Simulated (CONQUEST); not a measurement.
## CdTe: 7 runs along one coordinate

System: CdTe (F-43m, 4 atoms in the cell).
Method: Kohn-Sham DFT of a periodic cell, PBEsol, PseudoDojo NC PBEsol, no spin polarisation (CONQUEST 1.3).

The 7 runs differ only in the geometry, by an even scaling of the cell at fixed fractional positions. The structure derives from an entry of the Crystallography Open Database.

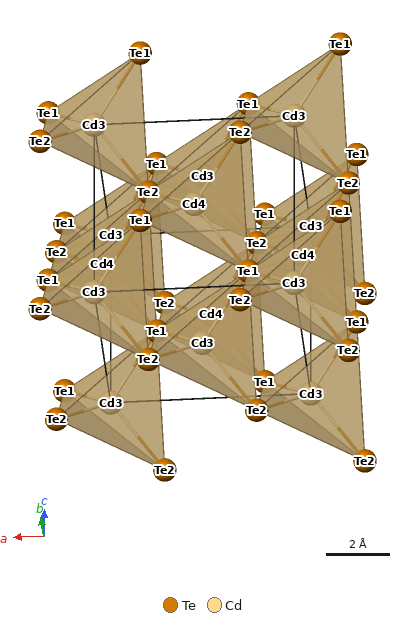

Figure 1. The structure of run 4 (polyhedral view of the cell 2 times as large as that of the calculation, set on its symmetry axes, seen at an oblique angle; polyhedra are completed across the faces of the cell; atoms are numbered from 1 in the order of the input).

**Input of run 4**
```
IO.Title CdTe
IO.Coordinates coords.dat
IO.FractionalAtomicCoords T
IO.Iprint 2
IO.Iprint_init 1
General.NumberOfSpecies 2
General.PseudopotentialType hamann
AtomMove.TypeOfRun static
AtomMove.FullStress T
Grid.PointsAlongX 48
Grid.PointsAlongY 48
Grid.PointsAlongZ 60
DM.SolutionMethod diagon
Diag.MPMesh T
Diag.GammaCentred T
Diag.MPMeshX 6
Diag.MPMeshY 6
Diag.MPMeshZ 4
Diag.kT 0.00183747
minE.SCTolerance 1e-6
SC.MaxIters 100
IO.AtomChargeOutput T
%block ChemicalSpeciesLabel
1 127.600 Te
2 112.410 Cd
%endblock
```

Command:
```bash
Conquest
```

Lattice vectors (Å) and fractional positions of run 4:
```
   4.532554    0.000000    0.000000
   0.000000    4.532554    0.000000
   0.000000    0.000000    6.410000
Te  0.000000  0.500000  0.250000
Te  0.500000  0.000000  0.750000
Cd  0.000000  0.000000  0.000000
Cd  0.500000  0.500000  0.500000
```

Run 2 has the same physical settings and fractional positions; its lattice vectors (Å) are:
```
   4.471296    0.000000    0.000000
   0.000000    4.471296    0.000000
   0.000000    0.000000    6.323368
```

**Results, with one run withheld**

| run | volume per atom (Å³) | free energy per atom, from the lowest run given (meV) | pressure (GPa) | gap on the mesh (eV) |
| --- | --- | --- | --- | --- |
| 1 | 30.947 | 61.53 | 5.98 | 1.21 |
| 2 | 31.605 | ? | ? | ? |
| 3 | 32.263 | 23.33 | 3.45 | 1.06 |
| 4 | 32.922 | 11.58 | 2.29 | 0.99 |
| 5 | 33.580 | 4.09 | 1.38 | 0.92 |
| 6 | 34.239 | 0.29 | 0.50 | 0.85 |
| 7 | 34.897 | 0.00 | −0.36 | 0.79 |

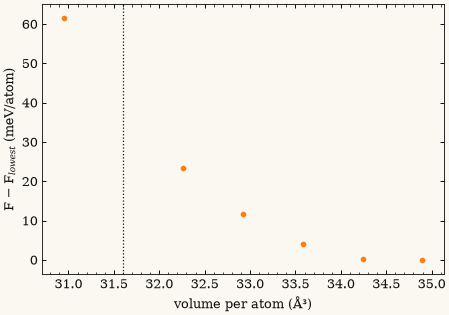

Figure 2. Free energy per atom of the runs given; the dotted line marks run 2.

Estimate the energy of run 2 from the others.

A cubic polynomial in V^(−2/3) (the Birch–Murnaghan form), fitted to the 6 runs given, misses them by at most 0.03 meV per atom. With x = V^(−2/3) − 0.09701 Å⁻², it reads F = 9.1989 + 6573.8 x + 1.1544e+06 x² + 4.2835e+06 x³ (meV per atom). At run 2 it gives 39.80 meV per atom, and the run itself gives 39.82. The slope of the fit gives a pressure −dF/dV of 4.63 GPa there, and the run prints 4.60 GPa. The fit has its minimum at 34.634 Å³ per atom, where V d²F/dV² gives 40.7 GPa: the bulk modulus at this level, since symmetry fixes the shape and the positions. The gap on the mesh goes, without turning, from 1.21 eV in run 1 to 0.79 eV in run 7; run 2 has 1.13 eV. These are gaps of this functional on this mesh, which can miss the band edges; they aren't the measured gap.

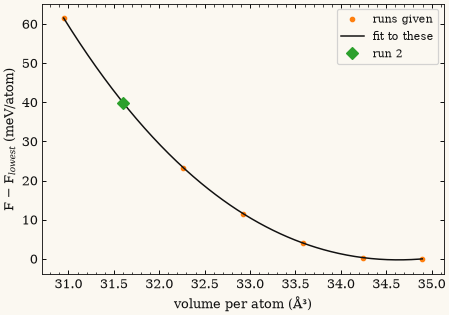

Figure 3. The fit and the withheld run.

**Some lines of the output (run 2)**
```
[...]
      Using Fermi-Dirac smearing
          DFT Total Energy                 :      -559.755822471194733 Ha
          DFT Total Energy                 :      -559.778952992601603 Ha
          DFT Total Energy                 :      -559.779516957208330 Ha
          DFT Total Energy                 :      -559.779539111608756 Ha
          DFT Total Energy                 :      -559.779539483011717 Ha
          DFT Total Energy                 :      -559.779539498940949 Ha
      |* DFT total energy        =      -559.779539498940949 Ha
    force: Average pressure:      4.59836388 GPa
```

Notes: With a small basis of atomic orbitals these values can differ much from converged plane-wave results.

Timing: 7 timed runs behind this (PBEsol equation of state) needed 41 to 49 s of wall time each (median 46 s), on one thread of Intel Xeon Platinum 8488C (Sapphire Rapids). The hosts were shared, so the times are rough.
